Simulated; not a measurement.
## Single-point calculation, with input and output: WTeSe (part 3 of 3)

WTeSe (P3m1, 6 atoms in the cell); DFT PBEsol+U, scalar-relativistic, plane waves, PAW, Ueff = 5 eV on W atom 5 d; Ueff = 5 eV on W atom 6 d, spin-polarised; cutoff 420 eV, 6×6×1 k-mesh, Gaussian smearing of 0.05 eV, collinear spins. The structure derives from a Materials Project entry. It belongs to a series of runs on one base structure; here: ferrimagnetic site moments held at first, then free.

Geometry of the input (Å; fractional positions):
```
3.4371  0.0000  0.0000
-1.7186  2.9766  0.0000
0.0000  0.0000  24.4741
Se 0.6667  0.3333  0.0833
Se 0.6667  0.3333  0.2176
Te 0.3333  0.6667  0.5277
Te 0.3333  0.6667  0.3751
W  0.3333  0.6667  0.1504
W  0.6667  0.3333  0.4514
```

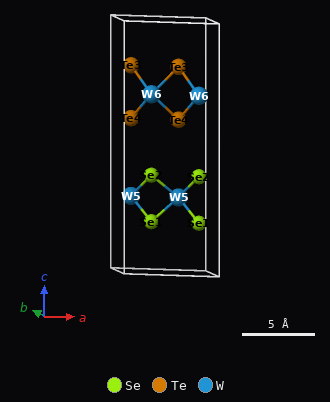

Fig. 1: The structure (ball-and-stick view of the 2 × 1 repeat of the cell, with the vacuum cut short, seen slightly off an axis; atoms are numbered from 1 in the order of the input).

## Output, continued
```
  k-point 0 ↑: bands = ["-70.0373", "-68.7476", "-43.1581", "-43.1581", "-43.1484", "-43.1484", "-43.1370", "-43.1370", "-43.1273", "-43.1243", "-43.1243", "-43.1132", "-34.4333", "-34.4126", "-34.4126", "-33.0721", "-32.9439", "-32.9439", "-31.7002", "-31.7002", "-31.6878", "-31.6878", "-31.6352", "-31.6352", "-31.6297", "-31.6201", "-31.6186", "-31.6186", "-10.1993", "-8.8395", "-8.4364", "-7.3794", "-2.7717", "-1.0367", "0.0661", "0.0661", "2.0082", "2.4184", "2.4831", "2.4831", "2.9049", "3.2590", "3.2590", "3.9751", "4.3023", "4.3023", "6.5314", "6.5314", "6.6878", "6.6878", "7.9099", "8.3249", "8.3249", "8.5248", "8.5248", "8.9650", "9.3580"]
  k-point 1 ↑: bands = ["-70.0348", "-68.7462", "-43.1581", "-43.1575", "-43.1484", "-43.1478", "-43.1372", "-43.1371", "-43.1269", "-43.1246", "-43.1244", "-43.1128", "-34.4521", "-34.4258", "-34.4219", "-33.0771", "-32.9761", "-32.9535", "-31.6961", "-31.6933", "-31.6903", "-31.6829", "-31.6358", "-31.6315", "-31.6275", "-31.6197", "-31.6161", "-31.6151", "-9.8620", "-8.6858", "-7.9982", "-7.0756", "-2.2774", "-0.5912", "-0.5315", "0.5242", "1.3037", "1.8965", "1.9913", "2.2197", "2.2572", "3.0398", "3.6300", "3.7583", "3.8682", "3.9331", "5.4910", "5.9832", "6.2365", "6.8640", "7.2343", "7.4145", "7.7885", "8.6427", "9.2474", "9.5360", "9.9644"]
  k-point 2 ↑: bands = ["-70.0323", "-68.7436", "-43.1582", "-43.1562", "-43.1485", "-43.1465", "-43.1375", "-43.1372", "-43.1262", "-43.1250", "-43.1245", "-43.1121", "-34.5277", "-34.4397", "-34.4108", "-33.0870", "-33.0401", "-32.9724", "-31.6986", "-31.6891", "-31.6796", "-31.6723", "-31.6372", "-31.6370", "-31.6159", "-31.6116", "-31.6105", "-31.6052", "-9.0925", "-8.3370", "-6.8528", "-6.2984", "-1.9577", "-0.9173", "-0.0706", "0.0751", "0.7768", "0.8067", "1.2641", "1.2967", "1.7005", "2.5188", "2.9391", "2.9744", "3.4982", "4.3930", "4.7707", "4.9734", "6.3247", "6.9666", "6.9688", "7.8391", "7.9573", "8.9056", "9.4827", "9.8582", "10.5150"]
  k-point 6 ↓: bands = ["-69.1376", "-68.7419", "-43.1878", "-43.1874", "-43.1784", "-43.1781", "-43.1662", "-43.1658", "-43.1537", "-43.1535", "-43.1532", "-43.1397", "-33.2989", "-33.2759", "-33.2549", "-33.0953", "-33.0443", "-33.0313", "-31.6856", "-31.6851", "-31.6803", "-31.6707", "-31.6433", "-31.6428", "-31.6080", "-31.6079", "-31.6002", "-31.5972", "-8.2759", "-8.0427", "-5.5674", "-5.4586", "-0.4803", "-0.4767", "-0.3264", "-0.0633", "0.3001", "0.6132", "0.9856", "1.1522", "1.4259", "1.7155", "2.4477", "2.8174", "4.8019", "6.2546", "6.3403", "6.6887", "7.8203", "7.8340", "8.0667", "8.7710", "9.3397", "9.4404", "9.6028", "10.0175", "10.5169"]
Occupation matrices written to [file]
--- Löwdin populations: 6 sites ---
  site symbol       q [e]    m [muB]
     0     Se     16.2146    -0.2413
     1     Se     16.2199    -0.2393
     2     Te     15.9116     0.0000
     3     Te     15.9092    -0.0026
     4      W     13.3794     2.4401
     5      W     13.9329    -0.0007
  spilling = 0.004700 (of n_electrons = 92.000000)
--- Occupation matrices: 2 shells (run DFT+U table (all-electron-ortho-atomic); ε = 2.50e-3) ---
  W4 d_5D: site group C3v (3m)
  W4 d_5D up     Tr n = 3.5573  λ = 0.505 0.505 0.803 0.803 0.941  [2× xz 0.50 E(1.00) | 2× x2-y2 0.50 E(1.00) | z2 1.00 A1(1.00)]
  W4 d_5D dn     Tr n = 1.1918  λ = 0.091 0.172 0.172 0.378 0.378  [z2 1.00 A1(1.00) | 2× x2-y2 0.50 E(1.00) | 2× xz 0.50 E(1.00)]
  W5 d_5D: site group C3v (3m)
  W5 d_5D up     Tr n = 2.6353  λ = 0.506 0.506 0.537 0.537 0.548  [2× xz 0.50 E(1.00) | 2× x2-y2 0.50 E(1.00) | z2 1.00 A1(1.00)]
  W5 d_5D dn     Tr n = 2.6361  λ = 0.506 0.506 0.537 0.537 0.550  [2× xz 0.50 E(1.00) | 2× x2-y2 0.50 E(1.00) | z2 1.00 A1(1.00)]
  Tr n, λ and their labels are of the run-group-symmetrised matrices; stabiliser: 6 of 12 elements of G0×{1,Θ} (closed), max defect 2.9e-15 at τ = 5.3e-4
```

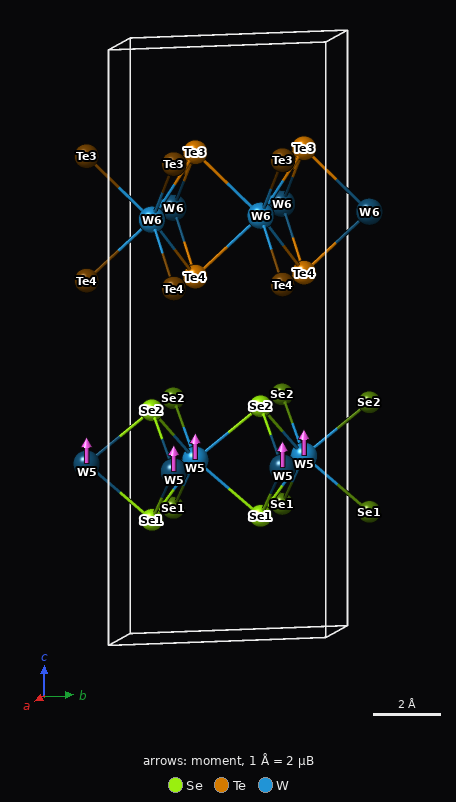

Fig. 2: Magnetic moments of the sites as pink arrows (ball-and-stick view of the 1 × 2 repeat of the cell, with the vacuum cut short, seen slightly off an axis; neighbours outside the cell are drawn fainter; atoms are numbered from 1 in the order of the input); small moments hardly show. The run is collinear, so the axis drawn is arbitrary. Site moments: W5 (1.65 μB); Se1, Se2 (−0.15 μB). They are counted near the atoms and needn't add up to the moment of the cell.

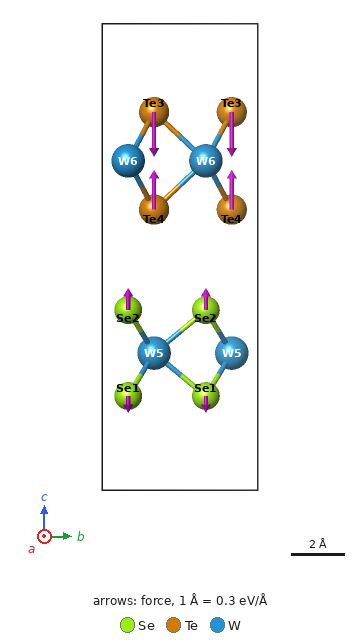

Fig. 3: Forces on the atoms as pink arrows (ball-and-stick view of the 1 × 2 repeat of the cell, with the vacuum cut short, along the a axis; atoms are numbered from 1 in the order of the input); the smallest are left out. The largest act on Te3 (0.51 eV/Å); Te4 (0.46 eV/Å); Se2 (0.26 eV/Å); Se1 (0.20 eV/Å). The geometry is not a stationary point of this energy.

The run behind this (6 atoms in its input) took 16 s (wall time) on 4 threads of Arm Neoverse V2, with a peak memory of 0.8 GiB. Launch command: `dft run input.yaml --threads 4 --pin off --max-ram 6144MiB --backend cpu --events-out ev --progress --plain --runs-dir out`. The host was shared, so the time is rough. The program was a development build.
